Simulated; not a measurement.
# Ga2O3 (C2/m): single point with PBE

Aim: the single point of Ga2O3 with PBE.

All numbers are computed with an electronic-structure code; they aren't measurements. Logs are shortened: lines on timing, memory, paths and dates and some standing lists are left out, and cuts for length are marked.

**1. The crystal as given**

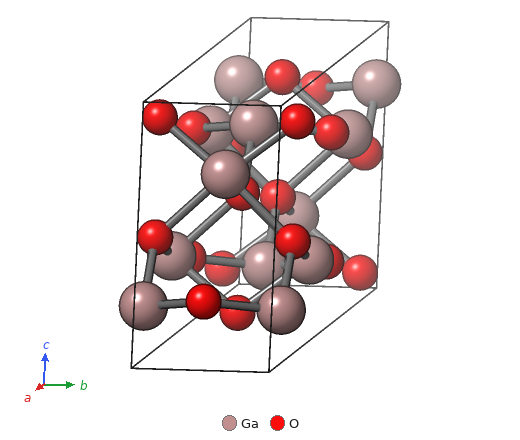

The structure, seen slightly off an axis (gallium pink, oxygen red).

**2. Single point, PBE**

input.yaml

```yaml
crystal:
  lattice:
    - [6.107, -1.51855, 0.0]
    - [6.107, 1.51855, 0.0]
    - [-1.3859888959, 0.0, 5.630008738]
  atoms:
    - { symbol: Ga, position: [0.34134, 0.34134, 0.68598] }
    - { symbol: Ga, position: [0.65866, 0.65866, 0.31402] }
    - { symbol: Ga, position: [0.9095, 0.9095, 0.2054] }
    - { symbol: Ga, position: [0.0905, 0.0905, 0.7946] }
    - { symbol: O, position: [0.5041, 0.5041, 0.7434] }
    - { symbol: O, position: [0.4959, 0.4959, 0.2566] }
    - { symbol: O, position: [0.8267, 0.8267, 0.4368] }
    - { symbol: O, position: [0.1733, 0.1733, 0.5632] }
    - { symbol: O, position: [0.8355, 0.8355, 0.8902] }
    - { symbol: O, position: [0.1645, 0.1645, 0.1098] }
hamiltonian:
  xc: pbe
  pseudopotentials: { kind: paw }
kpoints:
  mp_grid: { grid: [9, 9, 5] }
scf:
  occupations: { method: gaussian, width: 0.012 }
output:
  forces: true
  stress: true
  eigenvalues: true
```

Potentials or basis: built-in PAW.

Run with:

```
$ dft run input.yaml --threads 4 --pin off --max-ram 11264MiB --backend cpu --events-out ev --progress --plain --runs-dir out
```

Standard output:

```text
Warning: RAYON_NUM_THREADS=4 ignored (pool sized by the plan → 4); use --threads N
basis.fft_grid_basis auto: the FFT boxes are laid along the combinations [[1, -1, 0], [0, 1, 0], [0, 0, 1]] of the cell's own vectors, 3.037, 6.293 and 5.798 Å long. The dense box has 24×45×40 points. Along the cell's own vectors, as sized, it would have 45×45×40, 1.88 times as many. Of the 4 symmetry operations that the crystal satisfies within crystal.symmetry.tolerance (time reversal apart; of a slab, those that keep its plane) the dense box along the cell's own vectors carries 4, and the one as laid loses 2 of those. basis.fft_grid_basis: typed keeps the cell's own vectors: state it where this run's energies or levels are differenced outside the engine with another run's, or held beside a run that keeps those vectors.
Engine: dft, x86_64-unknown-linux-gnu
Pseudopotentials: kind: paw
Pseudopotential: Ga, paw, valence charge 13, recommended cutoff 420 eV (normal), Ga.paw
Pseudopotential: O, paw, valence charge 6, recommended cutoff 420 eV (normal), O.paw
Functional definition: PBE
  parameter kappa = 0.804
  parameter beta = 0.06672455060314922
  exchange = pbe_x(kappa = kappa, mu = beta*pi^2/3)
  correlation = pbe_c(beta = beta)
Crystal: 10 atoms, lattice volume = 104.423 Å³
Basis set: ecut = 420 eV, 2037 PW (Γ), FFT grids on a1−a2, a2, a3, exchange–correlation on 48×90×80 points (8 copies of the dense FFT grid, shifted against one another)
Bands: 54, of which v1, the nominal top of the filled ones, is band 44 counted from 1 (43 counted from 0)
Symmetry: 4 space group operations
Space group: C2/m (ITA 12), of the structure as read, at distance tolerance 4.7e-5 Å
k-points: 115 of 405
Non-local potential: Ga, projectors of the file, l = 0: 2, l = 1: 2, l = 2: 3, l = 3: 1
Non-local potential: O, projectors of the file, l = 0: 2, l = 1: 2, l = 2: 1
PAW form: soft (Blöchl's): semilocal exchange-correlation on the pseudo side does not see the compensation charge
PAW one-centre angular grid: Ga, 590 points (default); XC on 64 Gauss nodes
PAW one-centre angular grid: O, 110 points (default); XC on 64 Gauss nodes
Initial density: superposition of atomic densities (neutral atoms: chi_scale 0, normalization atom), corrected by the library's trained network
Initial wavefunctions: pseudopotential atomic-orbital guess
Functional: x = pbe(κ = 0.804, μ = 0.2195149727645171), c = pbe(β = 0.06672455060314922)
SCF iter   1: F=—  HF=-18539.971103 eV  |F-HF|=—  |Δ(HF+E_count)|=         —  Δρ=1.11e-3  dr2=4.19e-4  ethr=1.77e-3  ⟨swp⟩=6.1  Hψ=22888  notcnv=0  defer=4
preconditioner: auto → Resta (q_TF=auto, 2.652 Å⁻¹)  ε∞=4.7  [insulator: Δε(μ)=2.438 eV  Ē_g=17.835 eV  σ=0.012 eV  W_gap=1.00  n_scr=34 (ndim 8)  ℏωp=34.1 eV  f_vac=0.014  D(μ)=0.00/eV (n_scr^D=0)  ε∞_Penn≈4.7]
SCF iter   2: F=—  HF=-18539.972119 eV  |F-HF|=—  |Δ(HF+E_count)|=   1.02e-3  Δρ=5.91e-4  dr2=1.35e-4  ethr=4.76e-7  ⟨swp⟩=2.8  Hψ=13620  notcnv=0  defer=407
SCF iter   3: F=—  HF=-18539.972564 eV  |F-HF|=—  |Δ(HF+E_count)|=   4.45e-4  Δρ=2.17e-4  dr2=3.43e-5  ethr=1.53e-7  ⟨swp⟩=2.0  Hψ=11402  notcnv=0  defer=180
automatic band count: iteration 3 solves 52 bands in place of 54: the levels show a gap, and the empty bands left out lie too high to hold charge; the band table lists the bands solved (type scf.n_extra_bands for more)
SCF iter   4: F=—  HF=-18539.972662 eV  |F-HF|=—  |Δ(HF+E_count)|=   9.81e-5  Δρ=6.43e-5  dr2=3.79e-6  ethr=3.90e-8  ⟨swp⟩=2.0  Hψ=10115  notcnv=0  defer=180
SCF iter   5: F=—  HF=-18539.972665 eV  |F-HF|=—  |Δ(HF+E_count)|=   2.77e-6  Δρ=2.99e-5  dr2=8.79e-7  ethr=4.31e-9  ⟨swp⟩=2.1  Hψ=10639  notcnv=0  defer=180
SCF iter   6: F=—  HF=-18539.972665 eV  |F-HF|=—  |Δ(HF+E_count)|=   3.59e-7  Δρ=1.37e-5  dr2=1.59e-7  ethr=9.98e-10  ⟨swp⟩=2.0  Hψ=10598  notcnv=0  defer=180
SCF iter   7: F=-18539.972665 eV  HF=-18539.972665 eV  |F-HF|=6.21e-9  |Δ(HF+E_count)|=   5.69e-8  Δρ=3.93e-6  dr2=1.05e-8  ethr=1.14e-10  ⟨swp⟩=6.7  Hψ=22677  notcnv=0
SCF 1 converged in 7 iterations: F = -18539.972665 eV  dr2 = 1.05e-8
SCF converged after 7 iterations
Free energy (F): -18539.972665 eV
Harris-Foulkes:  -18539.972665 eV  (|F-HF|=6.21e-9)
Internal energy: -18539.972665 eV  (E = F + TS)
E sigma→0 (E₀):  -18539.972665 eV
Fermi energy:    9.439533 eV
--- Per-component energies (eV) ---
  E_band       = -89.158018
  E_kinetic    = 1522.893919
  E_local      = -9088.641476  (includes V_loc(G=0)·N_el)
  E_nonlocal   = 2021.716274
  E_hartree    = 4084.861323
  E_xc         = -713.438040
  E_vxc        = -791.509878  (∫ρ·V_xc dr)
  E_paw        = -8942.605415  (= ΣΔE_a)
  E_vpaw       = -1923.355940  (= ΣTr[D̂ρ^β])
  E_aug_tail   = 0.014339  (compensation charges beyond the density's cutoff)
  E_ewald      = -7424.773589
  E_smearing   = -0.000000  (= −TS)
  E_closure    = 0.000000  (closes the sum)
  Σ components = -18539.972665   (vs F -18539.972665, Δ=0.00e0)
--- Forces (eV/Å), atoms counted from 1 ---
  atom   1  Ga     0.01989106     0.00000000    -0.06642894
  atom   2  Ga    -0.01989106    -0.00000000     0.06642894
  atom   3  Ga    -0.10735070     0.00000000    -0.06173783
  atom   4  Ga     0.10735070    -0.00000000     0.06173783
  atom   5  O     -0.16696896     0.00000000    -0.05260183
  atom   6  O      0.16696896    -0.00000000     0.05260183
  atom   7  O      0.01605149    -0.00000000     0.05313943
  atom   8  O     -0.01605149     0.00000000    -0.05313943
  atom   9  O     -0.20485146    -0.00000000     0.07720034
  atom  10  O      0.20485146     0.00000000    -0.07720034
  max |Σ_I F_I| component: 2.78e-17 eV/Å
--- Stress (GPa, compression-positive) ---
        9.365728       0.000000       0.147167
        0.000000      10.228637      -0.000000
        0.147164      -0.000000       9.073179
  P = ⅓ Tr σ = 9.5558 GPa (95.558 kbar)
--- Band table (eV; the first three rows and the last of 115) ---
  k-point 0: bands = ["-10.7150", "-9.5590", "-9.5265", "-9.4050", "-8.9307", "-8.9203", "-4.7122", "-4.6824", "-4.6769", "-4.6227", "-4.4978", "-4.4901", "-4.4827", "-4.4730", "-4.4171", "-4.2855", "-4.2822", "-4.2752", "-4.2433", "-4.2333", "-4.2080", "-4.2075", "-4.1506", "-4.0603", "-3.9067", "-3.8631", "1.2200", "2.3053", "3.4780", "4.0576", "4.6967", "5.5612", "5.6538", "6.0200", "6.2570", "6.3337", "6.5941", "6.6368", "7.2634", "7.5498", "7.5686", "7.7502", "7.9402", "8.2031", "10.6584", "13.9671", "14.9982", "15.0288", "16.0494", "17.0020", "17.6539", "17.7370"]
  k-point 1: bands = ["-10.6438", "-9.6933", "-9.5365", "-9.3415", "-8.9889", "-8.8785", "-4.7008", "-4.6837", "-4.6779", "-4.6208", "-4.5657", "-4.5028", "-4.4786", "-4.4577", "-4.4086", "-4.2970", "-4.2895", "-4.2830", "-4.2734", "-4.2200", "-4.2059", "-4.1954", "-4.1492", "-4.0322", "-3.9974", "-3.7154", "1.3969", "2.4892", "3.2708", "4.0953", "4.7792", "5.5555", "5.8162", "5.9255", "6.2056", "6.2387", "6.4522", "6.6377", "7.0790", "7.4947", "7.5807", "7.6392", "7.8318", "7.9716", "11.3097", "14.1288", "14.8298", "15.1546", "15.8910", "16.9768", "17.4476", "18.0419"]
  k-point 2: bands = ["-10.4787", "-9.9290", "-9.5484", "-9.2643", "-9.0264", "-8.8775", "-4.6852", "-4.6801", "-4.6753", "-4.6356", "-4.6079", "-4.5643", "-4.4561", "-4.4250", "-4.4111", "-4.3245", "-4.3206", "-4.2911", "-4.2660", "-4.2388", "-4.2039", "-4.1596", "-4.1475", "-4.0591", "-3.9914", "-3.5910", "1.8886", "2.5515", "3.1036", "3.9994", "5.0130", "5.5388", "5.6478", "5.9952", "6.1478", "6.2300", "6.3465", "6.6718", "6.7657", "6.9070", "7.5974", "7.6064", "7.7204", "7.9291", "12.4948", "13.6428", "14.9209", "15.4041", "15.9779", "16.2793", "17.9975", "18.1868"]
  k-point 114: bands = ["-10.2313", "-9.8777", "-9.6579", "-9.2938", "-9.0792", "-8.8303", "-4.7037", "-4.6801", "-4.6377", "-4.6323", "-4.5833", "-4.5713", "-4.4761", "-4.4472", "-4.4180", "-4.3870", "-4.3520", "-4.3426", "-4.2675", "-4.2504", "-4.2079", "-4.1828", "-4.1540", "-4.0849", "-3.6026", "-3.3995", "2.3230", "2.6994", "3.2191", "3.6823", "4.5350", "4.7868", "5.2513", "5.4158", "5.6612", "5.8473", "6.2644", "6.7127", "7.1403", "7.1804", "7.4657", "7.6627", "7.7058", "8.2206", "13.5761", "14.0533", "14.6175", "15.1719", "15.6582", "16.4784", "18.1948", "18.5908"]
```

Run time: 10 s. Hardware: 4 threads of Intel Xeon at 2.70GHz, shared host; peak memory 0.78 GiB.

Results:

* Free energy: -18539.9727 eV
* Pressure: 9.6 GPa
* Largest force: 0.219 eV/Å
* Band gap on the k mesh: 2.44 eV, indirect (least direct gap 2.46 eV)

Forces in eV/Å, atoms in the order of the input:
```
Ga   0.020  0.000 -0.066
Ga  -0.020  0.000  0.066
Ga  -0.107  0.000 -0.062
Ga   0.107  0.000  0.062
O   -0.167  0.000 -0.053
O    0.167  0.000  0.053
O    0.016  0.000  0.053
O   -0.016  0.000 -0.053
O   -0.205  0.000  0.077
O    0.205  0.000 -0.077
```

Levels at points of the mesh, in eV from the valence-band top:
| k point | band 40 | band 41 | band 42 | band 43 | band 44 | band 45 | band 46 | band 47 | band 48 | band 49 |
| --- | --- | --- | --- | --- | --- | --- | --- | --- | --- | --- |
| (0.00, 0.00, 0.00) | -0.67 | -0.65 | -0.47 | -0.28 | -0.02 | 2.44 | 5.75 | 6.78 | 6.81 | 7.83 |

Caveat: odd divisions of the mesh miss points on the zone boundary, where band edges often lie, so the gap on the mesh can be too wide; the pressure holds a Pulay correction of +0.8 GPa for the finite cutoff. PBE gaps usually lie below the measured ones, often by a third to a half.
